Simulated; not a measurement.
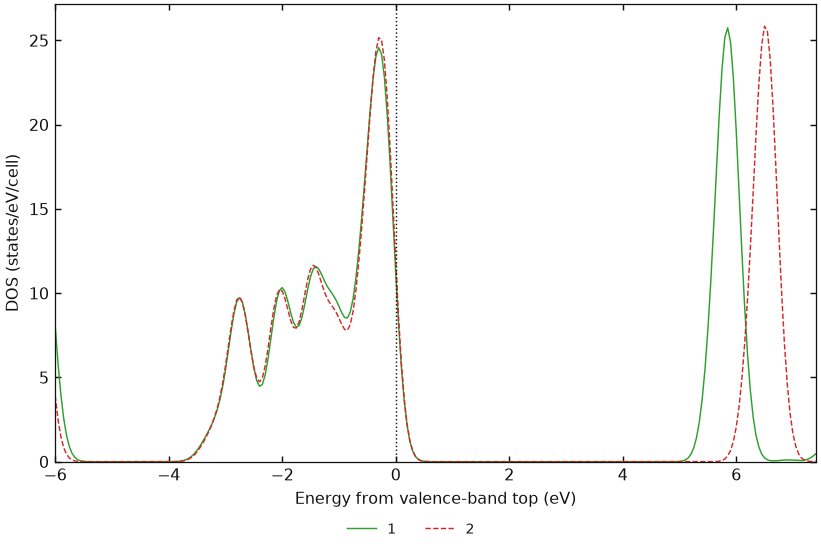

Densities of states of two runs on Rb₂ThF₆, space group P-62m, 9 atoms in the cell, each from its own valence-band top, built from the levels of each run's k mesh with Gaussians 0.4 eV wide, which blur the band edges.

Input of the base run:

```
crystal:
  lattice:
    - [3.441675, 5.961152, 0.0]
    - [-3.441675, 5.961152, 0.0]
    - [0.0, 0.0, 3.848647]
  atoms:
    - { symbol: F, position: [0.22, 0.78, 0.5] }
    - { symbol: F, position: [0.78, 0.0, 0.5] }
    - { symbol: F, position: [0.0, 0.22, 0.5] }
    - { symbol: Rb, position: [0.3333, 0.3334, 0.5] }
    - { symbol: Rb, position: [0.6667, 0.6666, 0.5] }
    - { symbol: F, position: [0.64, 0.36, 0.0] }
    - { symbol: F, position: [0.36, 0.0, 0.0] }
    - { symbol: F, position: [0.0, 0.64, 0.0] }
    - { symbol: Th, position: [0.0, 0.0, 0.0] }
  symmetry: { tolerance: 0.0003 }
kpoints:
  mp_grid: { grid: [3, 3, 5], shift: [0, 0, 0] }
magnetization:
  spin_polarized: false
scf:
  occupations: { method: gaussian, width: 0.012 }
hamiltonian:
  pseudopotentials: { kind: paw }
  xc: r2scan
basis:
  ecutwfc: 500
output:
  forces: true
  stress: true
  eigenvalues: true
```

Launched with:
```bash
dft run input.yaml --threads 1 --pin off --max-ram 2560MiB --backend cpu --events-out ev --progress --plain --runs-dir out
```

The second run changes hamiltonian.xc from r2scan to pbesol.

Q: Which curve is the changed run?

A: Curve 1. The base run has a gap of 6.21 eV on its mesh; the changed run has a gap of 5.54 eV on its mesh.

On the base run: The atoms aren't at rest in this cell (largest force 1.3 eV/Å), so the relaxed material can differ. Spin-orbit coupling is left out, which matters for Th.

Run times: of two timed runs behind this (inputs of 9 atoms), the shorter needed 11 s of wall time and the longer 15 s, on one thread of Intel Xeon Platinum 8259CL (Skylake/Cascade Lake). The hosts were shared, so the times are rough. The program was a development build.
